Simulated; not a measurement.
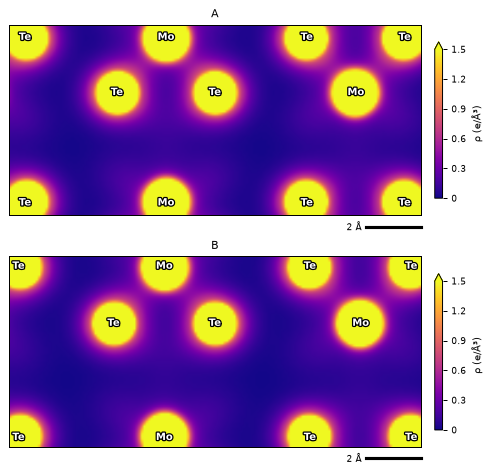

Te₂Mo. The valence pseudo-density of two cells that differ in size, on the (110) plane of each (indices in the axes of the calculation cell), at one length scale and on one colour scale: B has 26.0 Å³ an atom and A 23.5.

Computed with an electronic-structure code, Kohn-Sham DFT of a periodic cell, r2SCAN with D4, built-in PAW.

> What does the compression do to the bonding and the properties?

From the larger cell to the smaller, the shortest Te–Mo contact goes from 2.75 to 2.66 Å, and the density at its midpoint from 0.44 to 0.5 e/Å³; the pressure goes from −2.7 to 9 GPa.

Cost: of two timed runs behind this (r2SCAN+D4 single point), the shorter took 7.2 s of wall time and the longer 7.4 s, on 2 threads of Intel Xeon Platinum 8581C (Emerald Rapids). Shared hosts; development build.
